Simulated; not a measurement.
**Two runs on ZrS₂**

System: ZrS₂ (P-3m1, 3 atoms in the cell).
Method of run A: DFT, PBEsol, paw_fr, spin-orbit coupling.

The structure derives from a Materials Project entry. Text and figures count atoms from 1; the logs count them from 0 in places.

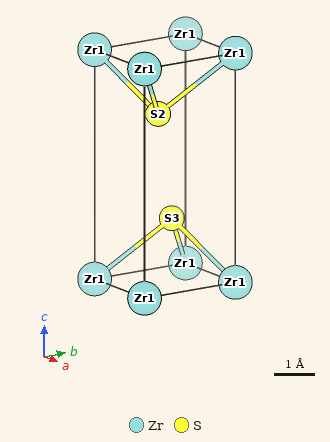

**Figure 1.** The structure as given in the input (ball-and-stick view of the cell of the calculation, seen slightly off an axis; atoms are numbered from 1 in the order of the input). An atom can appear more than once, as a periodic image. Near neighbours in the periodic cell (some may lie outside the picture): Zr has 6 S at 2.55 Å; S has 3 Zr at 2.55 Å.

**Input, run A**
```yaml
crystal:
  lattice:
    - [3.6271957992, 0.0, 0.0]
    - [-1.8135978996, 3.14124370661, 0.0]
    - [0.0, 0.0, 5.88520172334]
  atoms:
    - { symbol: Zr, position: [0.0, 0.0, 0.0] }
    - { symbol: S, position: [0.666666666667, 0.333333333333, 0.753060962175] }
    - { symbol: S, position: [0.333333333333, 0.666666666667, 0.246939037825] }
kpoints:
  mp_grid: { grid: [6, 6, 4] }
scf:
  occupations: { method: tetrahedron }
  mixing: { algorithm: broyden, beta: 0.1, ndim: 2 }
hamiltonian:
  xc: pbesol
  pseudopotentials: { kind: paw_fr }
magnetization:
  noncollinear: true
  spin_orbit: true
output:
  forces: true
  stress: true
  eigenvalues: true
  eigenstates:
    nscf_kmesh: { grid: [8, 8, 4] }
    de_dk: true
    e_range: [-9, 10.76479849055]
checkpoint:
  write: ck
  write_wavefunctions: false
```

Launched with:
```bash
dft run input.yaml --threads 2 --pin off --max-ram 6144MiB --backend cpu --events-out ev --progress --plain --runs-dir out
```

Hardware: 2 threads of Arm Neoverse V2, 24 GiB of memory available, shared host.

**Output, shortened to warnings, some set-up lines, iterations and results (run A)**
```
Warning: output.forces, output.stress, relax.cell or npt_langevin: where a Kohn–Sham band that disperses or a degenerate level is filled in part under the method tetrahedron, the forces or the stress that this run publishes need not agree with its energy (scf.occupations.method in the input reference, under Limitations); prefer a smearing scheme for the forces or the stress
Basis set: ecut = 420 eV, 1303 PW (Γ), exchange–correlation on 50×50×80 points (8 copies of the dense FFT grid, shifted against one another)
Symmetry: 12 space group operations + 12 with time reversal
k-points: 24 of 144
Initial density: superposition of atomic densities (chi_scale 0.1, normalization cell, long waves kept (reshape's long-wave potential 0.06 eV rms))
[...]
SCF iter   1: F=—  HF=-5905.340165 eV  |F-HF|=—  |Δ(HF+E_count)|=         —  Δρ=5.12e-2  dr2=6.35e0  dr2_m=0.00e0 (ungated)  ethr=3.10e-3  |M|=0.00e0 ∫|m|=0.00e0 μB  …
SCF iter   2: F=—  HF=-5904.986120 eV  |F-HF|=—  |Δ(HF+E_count)|=   3.54e-1  Δρ=4.38e-2  dr2=4.60e0  dr2_m=0.00e0 (ungated)  ethr=3.10e-3  |M|=0.00e0 ∫|m|=0.00e0 μB  …
SCF iter   3: F=—  HF=-5904.107291 eV  |F-HF|=—  |Δ(HF+E_count)|=   8.79e-1  Δρ=1.80e-2  dr2=4.04e-1  dr2_m=0.00e0 (ungated)  ethr=3.10e-3  |M|=0.00e0 ∫|m|=0.00e0 μB  …
SCF iter   4: F=—  HF=-5904.028581 eV  |F-HF|=—  |Δ(HF+E_count)|=   7.87e-2  Δρ=1.29e-2  dr2=1.69e-1  dr2_m=0.00e0 (ungated)  ethr=1.68e-3  |M|=0.00e0 ∫|m|=0.00e0 μB  …
SCF iter   5: F=—  HF=-5903.990484 eV  |F-HF|=—  |Δ(HF+E_count)|=   3.81e-2  Δρ=5.77e-3  dr2=2.03e-2  dr2_m=0.00e0 (ungated)  ethr=7.04e-4  |M|=0.00e0 ∫|m|=0.00e0 μB  …
[... 37 lines ...]
SCF iter  43: F=—  HF=-5903.992347 eV  |F-HF|=—  |Δ(HF+E_count)|=  5.46e-12  Δρ=2.82e-7  dr2=6.84e-11  dr2_m=0.00e0 (ungated)  ethr=1.00e-12  |M|=0.00e0 ∫|m|=0.00e0 μB  …
SCF iter  44: F=—  HF=-5903.992347 eV  |F-HF|=—  |Δ(HF+E_count)|=  5.46e-12  Δρ=1.14e-7  dr2=1.89e-11  dr2_m=0.00e0 (ungated)  ethr=1.00e-12  |M|=0.00e0 ∫|m|=0.00e0 μB  …
SCF iter  45: F=—  HF=-5903.992347 eV  |F-HF|=—  |Δ(HF+E_count)|=    0.00e0  Δρ=1.06e-7  dr2=1.68e-11  dr2_m=0.00e0 (ungated)  ethr=1.00e-12  |M|=0.00e0 ∫|m|=0.00e0 μB  …
SCF iter  46: F=-5903.992347 eV  HF=-5903.992347 eV  |F-HF|=9.09e-13  |Δ(HF+E_count)|=  1.73e-11  Δρ=7.04e-8  dr2=6.24e-12  dr2_m=0.00e0 (ungated)  ethr=1.00e-12  |M|=0.00e0 …
SCF 1 converged in 46 iterations: F = -5903.992347 eV  dr2 = 6.24e-12
NSCF: frozen V_eff on 35 k-points
SCF converged after 46 iterations
Stability not checked: this state was not tested for a lower state beside it, because cold or Methfessel-Paxton smearing, or corrected tetrahedra, fill the levels in a way that the test cannot read (fill_not_monotonic; see scf.lower_state_search)
Magnetization: |M| = 0.0000 μB,  M = (+0.0000, +0.0000, +0.0000) μB
Absolute magnetization: 0.0000 μB (∫|m|)
  site 0: m = (+0.0000, +0.0000, +0.0000) μB, |m| = 0.0000 μB  (R = 1.05 Å)
  site 1: m = (+0.0000, +0.0000, +0.0000) μB, |m| = 0.0000 μB  (R = 1.05 Å)
  site 2: m = (+0.0000, +0.0000, +0.0000) μB, |m| = 0.0000 μB  (R = 1.05 Å)
Free energy (F): -5903.992347 eV
Harris-Foulkes:  -5903.992347 eV  (|F-HF|=9.09e-13)
Internal energy: -5903.992347 eV  (E = F + TS)
E sigma→0 (E₀):  -5903.992347 eV
Fermi energy:    7.209114 eV
--- Per-component energies (eV) ---
  E_band       = -162.155369
  E_kinetic    = 546.865924
  E_local      = -1299.321286  (includes V_loc(G=0)·N_el)
  E_nonlocal   = 136.743400
  E_hartree    = 455.214581
  E_xc         = -353.568270
  E_vxc        = -366.140844  (∫ρ·V_xc dr)
  E_paw        = -4068.584073  (= ΣΔE_a)
  E_vpaw       = -90.731796  (= ΣTr[D̂ρ^β])
  E_aug_tail   = 0.000025  (compensation charges beyond the density's cutoff)
  E_ewald      = -1321.633212
  E_core_change = 0.290564  (= ΣΔE_core)
  E_smearing   = -0.000000  (= −TS)
  E_closure    = -0.000000  (closes the sum)
  Σ components = -5903.992347   (vs F -5903.992347, Δ=0.00e0)
--- Forces (eV/Å), atoms counted from 1 ---
  atom   1  Zr    -0.00000000    -0.00000000    -0.00000000
  atom   2  S     -0.00000000     0.00000000     0.01292265
  atom   3  S      0.00000000    -0.00000000    -0.01292265
  max |Σ_I F_I| component: 4.63e-18 eV/Å
--- Stress (GPa, compression-positive) ---
        0.167095       0.000000       0.000000
        0.000000       0.167095       0.000000
        0.000000       0.000000      -0.086708
  P = ⅓ Tr σ = 0.0825 GPa (0.825 kbar)
--- Fermi surface from the table of eigenstates not read: on its mesh, or on one of the eight of every second point, the electrons fill whole bands (an insulator's do; a metal wants a denser output.eigenstates.nscf_kmesh) ---
```

For run B the input was changed thus:
```diff
-  occupations: { method: tetrahedron }
-  mixing: { algorithm: broyden, beta: 0.1, ndim: 2 }
+  occupations: { method: fixed }
```

How does run B compare with run A?

The energy doesn't change within 0.01 meV per atom. On the same kind of shared host run B took about 0.68 times as long.

**Output, shortened to warnings, some set-up lines, iterations and results (run B)**
```
Basis set: ecut = 420 eV, 1303 PW (Γ), exchange–correlation on 50×50×80 points (8 copies of the dense FFT grid, shifted against one another)
Symmetry: 12 space group operations + 12 with time reversal
k-points: 24 of 144
Initial density: superposition of atomic densities (chi_scale 0.1, normalization cell, long waves kept (reshape's long-wave potential 0.06 eV rms))
[...]
SCF iter   1: F=—  HF=-5905.340094 eV  |F-HF|=—  |Δ(HF+E_count)|=         —  Δρ=5.12e-2  dr2=6.35e0  dr2_m=0.00e0 (ungated)  ethr=3.10e-3  |M|=0.00e0 ∫|m|=0.00e0 μB  …
SCF iter   2: F=—  HF=-5904.469234 eV  |F-HF|=—  |Δ(HF+E_count)|=   8.71e-1  Δρ=3.01e-2  dr2=2.03e0  dr2_m=0.00e0 (ungated)  ethr=3.10e-3  |M|=0.00e0 ∫|m|=0.00e0 μB  …
SCF iter   3: F=—  HF=-5904.022531 eV  |F-HF|=—  |Δ(HF+E_count)|=   4.47e-1  Δρ=9.99e-3  dr2=1.55e-1  dr2_m=0.00e0 (ungated)  ethr=3.10e-3  |M|=0.00e0 ∫|m|=0.00e0 μB  …
SCF iter   4: F=—  HF=-5903.990280 eV  |F-HF|=—  |Δ(HF+E_count)|=   3.23e-2  Δρ=3.68e-3  dr2=1.12e-2  dr2_m=0.00e0 (ungated)  ethr=6.47e-4  |M|=0.00e0 ∫|m|=0.00e0 μB  …
SCF iter   5: F=—  HF=-5903.991807 eV  |F-HF|=—  |Δ(HF+E_count)|=   1.53e-3  Δρ=7.40e-4  dr2=6.35e-4  dr2_m=0.00e0 (ungated)  ethr=4.65e-5  |M|=0.00e0 ∫|m|=0.00e0 μB  …
SCF iter   6: F=—  HF=-5903.992314 eV  |F-HF|=—  |Δ(HF+E_count)|=   5.07e-4  Δρ=1.58e-4  dr2=1.84e-5  dr2_m=0.00e0 (ungated)  ethr=2.65e-6  |M|=0.00e0 ∫|m|=0.00e0 μB  …
SCF iter   7: F=—  HF=-5903.992346 eV  |F-HF|=—  |Δ(HF+E_count)|=   3.20e-5  Δρ=3.31e-5  dr2=1.13e-6  dr2_m=0.00e0 (ungated)  ethr=7.68e-8  |M|=0.00e0 ∫|m|=0.00e0 μB  …
SCF iter   8: F=—  HF=-5903.992347 eV  |F-HF|=—  |Δ(HF+E_count)|=   5.63e-7  Δρ=6.82e-6  dr2=4.59e-8  dr2_m=0.00e0 (ungated)  ethr=4.71e-9  |M|=0.00e0 ∫|m|=0.00e0 μB  …
SCF iter   9: F=—  HF=-5903.992347 eV  |F-HF|=—  |Δ(HF+E_count)|=   6.88e-8  Δρ=1.21e-6  dr2=1.19e-9  dr2_m=0.00e0 (ungated)  ethr=1.91e-10  |M|=0.00e0 ∫|m|=0.00e0 μB  …
SCF iter  10: F=—  HF=-5903.992347 eV  |F-HF|=—  |Δ(HF+E_count)|=   1.15e-9  Δρ=2.69e-7  dr2=4.91e-11  dr2_m=0.00e0 (ungated)  ethr=4.97e-12  |M|=0.00e0 ∫|m|=0.00e0 μB  …
SCF iter  11: F=-5903.992347 eV  HF=-5903.992347 eV  |F-HF|=9.09e-13  |Δ(HF+E_count)|=  1.46e-11  Δρ=5.36e-8  dr2=2.74e-12  dr2_m=0.00e0 (ungated)  ethr=1.00e-12  |M|=0.00e0 …
SCF 1 converged in 11 iterations: F = -5903.992347 eV  dr2 = 2.74e-12
NSCF: frozen V_eff on 35 k-points
SCF converged after 11 iterations
Magnetization: |M| = 0.0000 μB,  M = (+0.0000, +0.0000, +0.0000) μB
Absolute magnetization: 0.0000 μB (∫|m|)
  site 0: m = (+0.0000, +0.0000, +0.0000) μB, |m| = 0.0000 μB  (R = 1.05 Å)
  site 1: m = (+0.0000, +0.0000, +0.0000) μB, |m| = 0.0000 μB  (R = 1.05 Å)
  site 2: m = (+0.0000, +0.0000, +0.0000) μB, |m| = 0.0000 μB  (R = 1.05 Å)
Free energy (F): -5903.992347 eV
Harris-Foulkes:  -5903.992347 eV  (|F-HF|=9.09e-13)
Internal energy: -5903.992347 eV  (E = F + TS)
E sigma→0 (E₀):  -5903.992347 eV
Fermi energy:    7.209114 eV
--- Per-component energies (eV) ---
  E_band       = -162.155391
  E_kinetic    = 546.865933
  E_local      = -1299.321366  (includes V_loc(G=0)·N_el)
  E_nonlocal   = 136.743407
  E_hartree    = 455.214648
  E_xc         = -353.568267
  E_vxc        = -366.140841  (∫ρ·V_xc dr)
  E_paw        = -4068.584079  (= ΣΔE_a)
  E_vpaw       = -90.731800  (= ΣTr[D̂ρ^β])
  E_aug_tail   = 0.000025  (compensation charges beyond the density's cutoff)
  E_ewald      = -1321.633212
  E_core_change = 0.290564  (= ΣΔE_core)
  E_smearing   = -0.000000  (= −TS)
  E_closure    = 0.000000  (closes the sum)
  Σ components = -5903.992347   (vs F -5903.992347, Δ=0.00e0)
--- Forces (eV/Å), atoms counted from 1 ---
  atom   1  Zr     0.00000000    -0.00000000    -0.00000000
  atom   2  S      0.00000000     0.00000000     0.01292333
  atom   3  S      0.00000000    -0.00000000    -0.01292333
  max |Σ_I F_I| component: 9.25e-18 eV/Å
--- Stress (GPa, compression-positive) ---
        0.167086       0.000000       0.000000
        0.000000       0.167086       0.000000
        0.000000       0.000000      -0.086710
  P = ⅓ Tr σ = 0.0825 GPa (0.825 kbar)
--- Fermi surface from the table of eigenstates not read: on its mesh, or on one of the eight of every second point, the electrons fill whole bands (an insulator's do; a metal wants a denser output.eigenstates.nscf_kmesh) ---
```

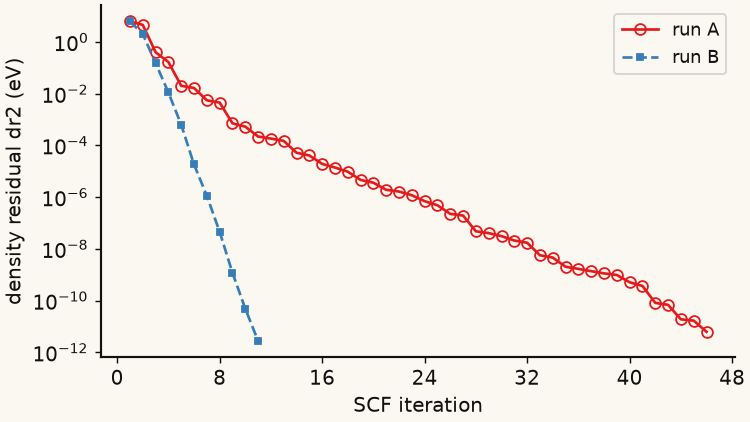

**Figure 2.** Convergence of the two runs: density residual dr2 against the SCF iteration. Run A takes 46 iterations in all, and run B takes 11.

**The two runs side by side**

| quantity | run A | run B |
| --- | --- | --- |
| outcome | converged | converged |
| free energy per atom (eV) | −1967.9974 | −1967.9974 |
| gap on the mesh (eV) | 0.76 | 0.76 |
| net moment of the cell (μB) | 0.00 | 0.00 |
| absolute moment of the cell (μB) | 0.00 | 0.00 |
| pressure (GPa) | 0.08 | 0.08 |
| largest force (eV/Å) | 0.013 | 0.013 |
| irreducible k-points | 24 | 24 |
| plane waves at Γ | 1303 | 1303 |
| wall time (shared host) | 22 s | 15 s |
